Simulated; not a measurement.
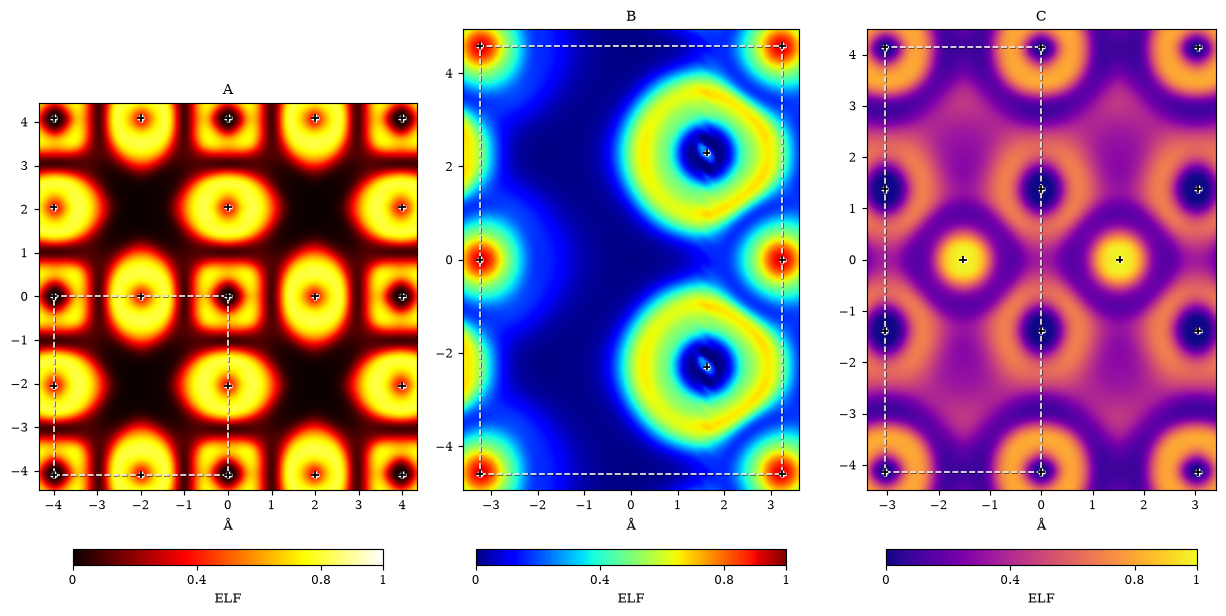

The ELF of 3 systems, each on a plane through atoms (crosses mark nuclei in the plane).

Computed with an electronic-structure code, DFT PBEsol, scalar-relativistic, plane waves, PAW.

System 1: CdTe, the (011) plane of the conventional cell. Space group F-43m.

```cif
data_structure
_symmetry_space_group_name_H-M 'P 1'
_symmetry_Int_Tables_number 1
_cell_length_a 6.4893
_cell_length_b 6.4893
_cell_length_c 6.4893
_cell_angle_alpha 90.000
_cell_angle_beta 90.000
_cell_angle_gamma 90.000
_cell_volume 273.28
loop_
_atom_site_label
_atom_site_type_symbol
_atom_site_fract_x
_atom_site_fract_y
_atom_site_fract_z
_atom_site_occupancy
Cd1 Cd 0.50000 0.50000 0.00000 1
Cd2 Cd 0.00000 0.50000 0.50000 1
Cd3 Cd 0.00000 0.00000 0.00000 1
Cd4 Cd 0.50000 0.00000 0.50000 1
Te1 Te 0.75000 0.75000 0.25000 1
Te2 Te 0.25000 0.75000 0.75000 1
Te3 Te 0.25000 0.25000 0.25000 1
Te4 Te 0.75000 0.25000 0.75000 1
```

System 2: TaF₃, the (010) plane of the conventional cell. Space group P4/mmm; changed on purpose from its base cell (biaxial strain in the a-b plane, c and atoms relaxed: -2.0 %); computed pressure about 5 GPa in this cell.

System 3: ZrCo₃B₂, the (110) plane of the conventional cell. Space group P6/mmm; changed on purpose from its base cell (uniaxial strain along c, a, b and atoms relaxed: +1.0 %); computed without spin polarisation.

```cif
data_structure
_symmetry_space_group_name_H-M 'P 1'
_symmetry_Int_Tables_number 1
_cell_length_a 4.7795
_cell_length_b 4.7795
_cell_length_c 3.0526
_cell_angle_alpha 90.000
_cell_angle_beta 90.000
_cell_angle_gamma 120.000
_cell_volume 60.39
loop_
_atom_site_label
_atom_site_type_symbol
_atom_site_fract_x
_atom_site_fract_y
_atom_site_fract_z
_atom_site_occupancy
Zr1 Zr 0.00000 0.00000 0.00000 1
Co1 Co 0.50000 0.00000 0.50000 1
Co2 Co 0.50000 0.50000 0.50000 1
Co3 Co 0.00000 0.50000 0.50000 1
B1 B 0.33333 0.66667 0.00000 1
B2 B 0.66667 0.33333 0.00000 1
```

> Which map belongs to which system?

Panel A is system 2, TaF₃: the plane holds Ta and F. Ta–F (2.00 Å): the ELF peaks at about 0.80 in the valence shell of F, 0.5 Å from its nucleus, and drops to about 0.10 between the two atoms (no localised pair shows between them). Panel B is system 1, CdTe: the plane holds Cd and Te. Cd–Te (2.81 Å): the ELF is about 0.50 at the midpoint. Panel C is system 3, ZrCo₃B₂: the plane holds Zr, Co and B. Co–B (2.06 Å): the ELF peaks at about 0.65 in the valence shell of B, 0.7 Å from its nucleus, and is about 0.30 at the midpoint.

Time and hardware: 3 timed runs behind this (PBEsol cell relaxation; inputs of 2 to 6 atoms) needed 10 to 99 s of wall time each, on 1 to 2 threads of various AMD EPYC, Arm Neoverse and Intel Xeon processors. Launch command of the longest: `dft run input.yaml --threads 1 --pin off --max-ram 2560MiB --backend cpu --events-out ev --progress --plain --runs-dir out`. The hosts were shared, and the program was a development build.
